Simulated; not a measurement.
# Mg: 6 runs along one coordinate

System: Mg (R-3m, 1 atom in the cell).
Method: DFT, LDA, all-electron PAW with datasets made for the crystal, scalar-relativistic, no spin polarisation.

The 6 runs differ only in the geometry, by a strain of the cell at fixed fractional positions. Against run 4, the strain is εxx = −0.01 η, εxy = η, εxz = η, εyy = −0.01 η, εyz = η and εzz = −0.01 η. The structure derives from a Materials Project entry.

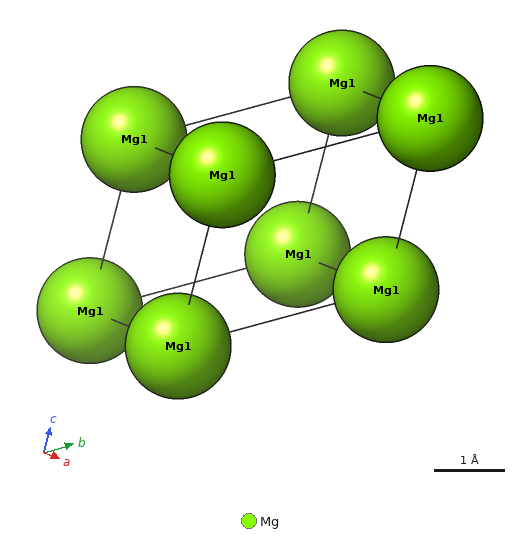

Figure 1. The structure of run 4 (spheres-only view of the reduced cell, seen slightly off an axis; atoms are numbered from 1 in the order of the input).

## Input of run 4
```yaml
crystal:
  lattice:
    - [0.02244256, 2.25547728, 2.25547728]
    - [2.25547728, 0.02244256, 2.25547728]
    - [2.25547728, 2.25547728, 0.02244256]
  atoms:
    - { symbol: Mg, position: [0.0, 0.0, 0.0] }
kpoints:
  mp_grid: { grid: [16, 16, 16] }
scf:
  occupations: { method: fermi_dirac, width: 0.03 }
hamiltonian:
  xc: lda
  pseudopotentials: { kind: all_electron, datasets: crystal }
output:
  forces: true
  stress: true
  eigenvalues: true
  efg: { contact_densities: true }
```

Command:
```bash
dft run input.yaml --threads 1 --pin off --max-ram 3072MiB --backend cpu --events-out ev --progress --plain --runs-dir out
```

Run 5 differs from it as follows:
```diff
-    - [0.02244256, 2.25547728, 2.25547728]
-    - [2.25547728, 0.02244256, 2.25547728]
-    - [2.25547728, 2.25547728, 0.02244256]
+    - [0.04488512, 2.26669856, 2.26669856]
+    - [2.26669856, 0.04488512, 2.26669856]
+    - [2.26669856, 2.26669856, 0.04488512]
```

## Results, with one run withheld

| run | strain parameter η (%) | free energy per atom, from the lowest run given (meV) | pressure (GPa) |
| --- | --- | --- | --- |
| 1 | −1.9901 | 3.12 | −1.19 |
| 2 | −1.4926 | 1.01 | −1.28 |
| 3 | −0.9951 | 0.00 | −1.33 |
| 4 | 0.0000 | 0.25 | −1.32 |
| 5 | 0.4975 | ? | ? |
| 6 | 0.9951 | 2.68 | −1.20 |

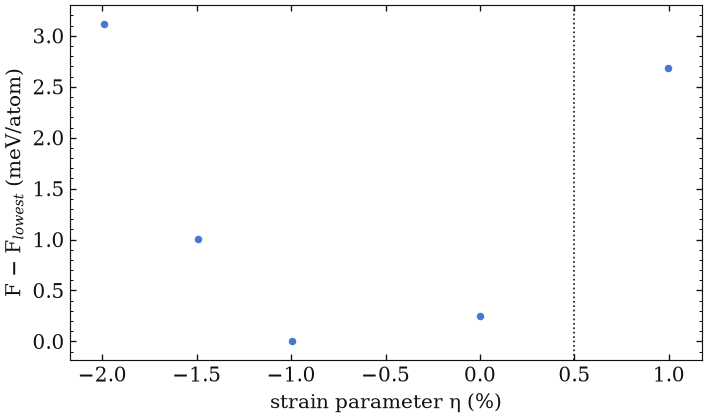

Figure 2. Free energy per atom of the runs given; the dotted line marks run 5.

Estimate the energy of run 5 from the others.

A cubic polynomial in the coordinate, fitted to the 5 runs given, misses them by at most 0.03 meV per atom. With x = η + 0.6965, it reads F = −0.24046 − 0.24621 x + 1.5324 x² − 0.21686 x³ (meV per atom). At run 5 it gives 1.28 meV per atom, and the run itself gives 1.05. The fit has its minimum at η = −0.6147 %.

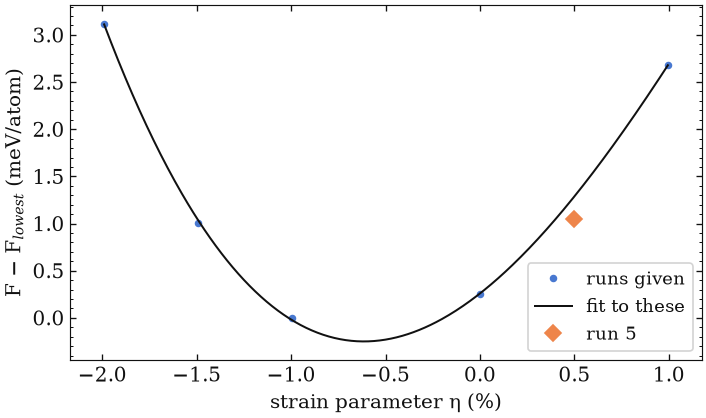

Figure 3. The fit and the withheld run.

## Output, shortened to warnings, some set-up lines, iterations and results (run 5)
```
Basis set: ecut = 100 eV, 59 PW (Γ)
Symmetry: 12 space group operations
k-points: 417 of 4096
Initial density: superposition of atomic densities (neutral atoms: chi_scale 0, normalization atom)
[...]
SCF iter   1: F=—  HF=-5429.239893 eV  |F-HF|=—  |Δ(HF+E_count)|=         —  Δρ=1.18e-2  dr2=3.83e-2  ethr=1.84e-3  ⟨swp⟩=3.2  Hψ=13012  notcnv=0
SCF iter   2: F=—  HF=-5429.226884 eV  |F-HF|=—  |Δ(HF+E_count)|=   1.30e-2  Δρ=6.04e-3  dr2=9.97e-3  ethr=1.84e-3  ⟨swp⟩=2.0  Hψ=3574  notcnv=0  defer=1
SCF iter   3: F=—  HF=-5429.223632 eV  |F-HF|=—  |Δ(HF+E_count)|=   3.25e-3  Δρ=1.99e-4  dr2=8.65e-6  ethr=4.03e-7  ⟨swp⟩=2.2  Hψ=9010  notcnv=0  defer=15
SCF iter   4: F=—  HF=-5429.223606 eV  |F-HF|=—  |Δ(HF+E_count)|=   2.58e-5  Δρ=5.44e-5  dr2=6.65e-7  ethr=4.03e-7  ⟨swp⟩=2.0  Hψ=2560  notcnv=0  defer=1
SCF iter   5: F=—  HF=-5429.223604 eV  |F-HF|=—  |Δ(HF+E_count)|=   1.65e-6  Δρ=1.74e-5  dr2=6.56e-8  ethr=3.32e-8  ⟨swp⟩=2.0  Hψ=2544  notcnv=0  defer=2
SCF iter   6: F=-5429.223604 eV  HF=-5429.223604 eV  |F-HF|=6.02e-9  |Δ(HF+E_count)|=   2.22e-7  Δρ=2.82e-6  dr2=1.71e-9  ethr=3.28e-9  ⟨swp⟩=2.0  Hψ=2545  notcnv=0  defer=2
SCF 1 converged in 6 iterations: F = -5429.223604 eV  dr2 = 1.71e-9
  Residual-converged pass: ⟨swp⟩=2.1  Hψ=2575  notcnv=0  max |occ|·‖R‖ = 3.7e-6 eV (tolerance 3.7e-6 eV)  dr2=1.73e-9  dr2_onsite=6.94e-9  max |Δocc| = 2.5e-10
SCF converged after 6 iterations
Free energy (F): -5429.223604 eV
Harris-Foulkes:  -5429.223604 eV  (|F-HF|=6.02e-9)
Internal energy: -5429.222035 eV  (E = F + TS)
E sigma→0 (E₀):  -5429.222819 eV
Entropy (-TS):   -0.001569 eV (-1.569 meV/atom)
Past the cutoff: the bands carry plane waves up to 1.75 times it, of which those up to 1.5 times it add -0.000142 eV an atom, each by itself; the spheres take 0.000117 eV an atom off the energy for waves past 1.75 times it
By the cutoff:   a pressure is off by up to 0.005 GPa (1.2 times the spheres' own share and the shells' term, over an atom's volume, and 0.004 GPa: a bound that held against runs at twice the plane waves)
Past the cutoffs: a stress includes 0.0005 GPa for waves and charges beyond them, in addition to the slope of what the spheres take
In the spheres:  the bands' charges fall short by 4.1e-7 e at most (sound up to 1e-3)
Fermi energy:    5.313795 eV
--- Per-component energies (eV) ---
  E_band       = 5.160809
  E_kinetic    = 9.308068
  E_local      = 5.808930  (includes V_loc(G=0)·N_el)
  E_nonlocal   = 4.599230
  E_hartree    = 0.094929
  E_xc         = -14.793847
  E_vxc        = -16.877681  (∫ρ·V_xc dr)
  E_paw        = -5431.599526  (= ΣΔE_a)
  E_vpaw       = -24.644418  (= ΣTr[D̂ρ^β])
  E_ewald      = -29.416664
  E_smearing   = -0.001569  (= −TS)
  E_closure    = 26.776846  (closes the sum)
  Σ components = -5429.223604   (vs F -5429.223604, Δ=0.00e0)
  The terms above E_closure are by the made datasets' own strengths, without shells solved beside the bands.
--- Forces (eV/Å), atoms counted from 1 ---
  atom   1  Mg    -0.00000000     0.00000000     0.00000000
  max |Σ_I F_I| component: 5.14e-34 eV/Å
--- Stress (GPa, compression-positive) ---
       -1.278017      -0.263729      -0.263729
       -0.263729      -1.278017      -0.263729
       -0.263729      -0.263729      -1.278017
  P = ⅓ Tr σ = -1.2780 GPa (-12.780 kbar)
--- PAW observables at the nuclei: V_zz in 10²¹ V/m², potentials from the cell's mean, atoms counted from 1 ---
  atom   1  Mg V_zz =    +0.144227   η = 0.0000   by run symmetry: allowed
            electrostatic potential = -1096.063791 V   contact ρ = 7722.788488 e/Å³
```

Time and hardware: 6 timed runs behind this needed 4.7 to 4.8 s of wall time each (median 4.8 s), on one thread of Arm Neoverse V1. The hosts were shared, so the times are rough. The program was a development build.
